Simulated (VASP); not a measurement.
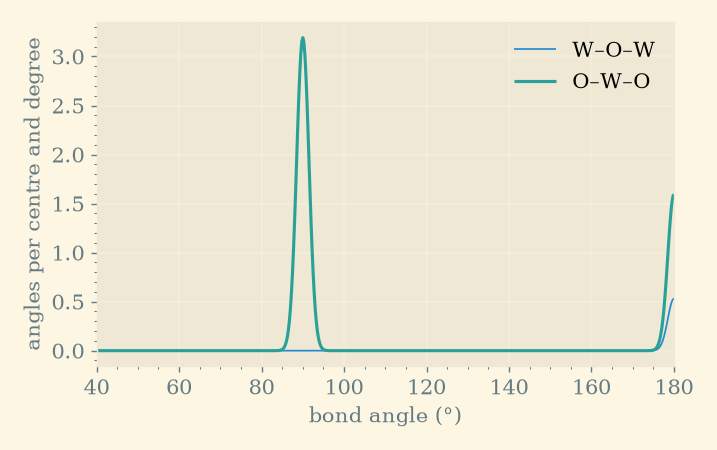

Bond-angle distributions computed from the structure of WO3; each angle is a Gaussian of σ = 1.5°. Bonds counted: O–W up to 2.44 Å. Basis of the simulation: a cell listed in the Materials Project, as set up for an electronic-structure calculation.

Question: Give the groups of angles for each curve.

Answer: W–O–W: 180° (1 per centre)
O–W–O: 90° (12 per centre); 180° (3 per centre)

Question: What coordination geometry do the angles point to, counting the bonds named above alone?

Answer: O has 2 W neighbours in a linear arrangement; W has 6 O neighbours in an octahedral arrangement.

The structure has space group Pm-3m (No. 221); other forms of this composition would give other results.

The PBE single point behind this (4 atoms in its input) took 12 s (wall time) on one MPI rank of AMD EPYC 9R45 (Zen 5). The command was `mpirun -np 1 vasp_std > vasp.out`. The host was shared with other jobs, which can slow a run.
